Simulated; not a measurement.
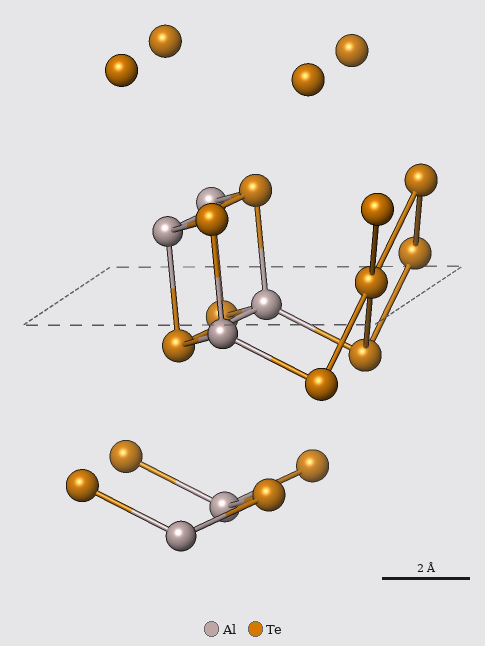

Energy scan for solid Al2Te5 (C2/m), in which the crystal is pulled apart rigidly along the normal of the (2 0 −1) plane of the conventional cell, at a cut between a plane of Al below and one of Te above, 0.99 Å apart. One cut stands in each cell, which starts 13.5 Å high; nothing is relaxed, and the dashed outline marks the cut. The picture shows the perfect crystal around the cut (dashed). A ball-and-stick model of the layers on both sides of the cut, seen from the side, nearly along the cut plane.

Level of theory: DFT PBEsol, scalar-relativistic, plane waves, PAW. Set-up: plane-wave cutoff 420 eV; k-point mesh 4 × 7 × 2; occupations gaussian; smearing width 0.05 eV; no spin polarisation. Energies (free energies at the smearing named) are counted from the relaxed crystal.

Input file:
```yaml
crystal:
  lattice:
    - [-0.8746631321, 2.0749432582, -7.782180957]
    - [0.0, 4.1498865164, 0.0]
    - [13.5645477006, 0.0, 0.1535776206]
  atoms:
    - { symbol: Al, position: [0.3992337752, 0.3003831124, 0.0732824501] }
    - { symbol: Al, position: [0.3992337752, 0.8003831124, 0.5732824501] }
    - { symbol: Al, position: [0.6007662248, 0.1996168876, 0.4267175499] }
    - { symbol: Al, position: [0.6007662248, 0.6996168876, 0.9267175499] }
    - { symbol: Te, position: [0.1174451029, 0.4412774486, 0.1536291101] }
    - { symbol: Te, position: [0.1174451029, 0.9412774486, 0.6536291102] }
    - { symbol: Te, position: [0.8825548971, 0.0587225514, 0.3463708899] }
    - { symbol: Te, position: [0.8825548971, 0.5587225515, 0.8463708898] }
    - { symbol: Te, position: [0.0, 0.0, 0.0] }
    - { symbol: Te, position: [0.0, 0.5, 0.5] }
    - { symbol: Te, position: [0.3901013835, 0.3049493082, 0.8759418052] }
    - { symbol: Te, position: [0.3901013835, 0.8049493082, 0.3759418053] }
    - { symbol: Te, position: [0.6098986165, 0.1950506918, 0.6240581948] }
    - { symbol: Te, position: [0.6098986165, 0.6950506918, 0.1240581947] }
basis:
  ecutwfc: 420
kpoints:
  mp_grid: { grid: [4, 7, 2] }
hamiltonian:
  xc: pbesol
scf:
  occupations: { method: gaussian, width: 0.05 }
output:
  forces: true
  stress: true
  eigenvalues: true
  write_density: true
  write_potential: true
  elf: true
  volumetric_format: npy
```

Run as
```bash
dft run input.yaml --threads 2 --pin off --max-ram 5120MiB --backend cpu --events-out ev --progress --plain --runs-dir out
```

**Predict the energy profile (the opening: 0.00, 0.50, 1.00, 2.00, 3.00, 6.00 Å).**

| opening (Å) | ΔE per area (J/m²) |
| --- | --- |
| 0.00 | 0.000 |
| 0.50 | 0.516 |
| 1.00 | 1.238 |
| 2.00 | 1.967 |
| 3.00 | 2.139 |
| 6.00 | 2.178 |

At the widest opening, 6.00 Å, the energy has risen by 2.178 J/m², where the curve has levelled off: this is the ideal work of separation, the sum of the two unrelaxed surface energies of a slab 13.5 Å thick. The steepest rise lies between 0.50 Å and 1.00 Å, with a mean traction of about 14 GPa. The band gap on the mesh, 0.78 eV in the reference, closes at 2.00 Å, 3.00 Å, 6.00 Å.

Cost: 6 of the runs behind this (PBEsol single point; inputs of 14 atoms) took 62 s to 3.6 min of wall time each (median 2 min), on 2 threads of Arm Neoverse V1. The hosts were shared, and the program was a development build.
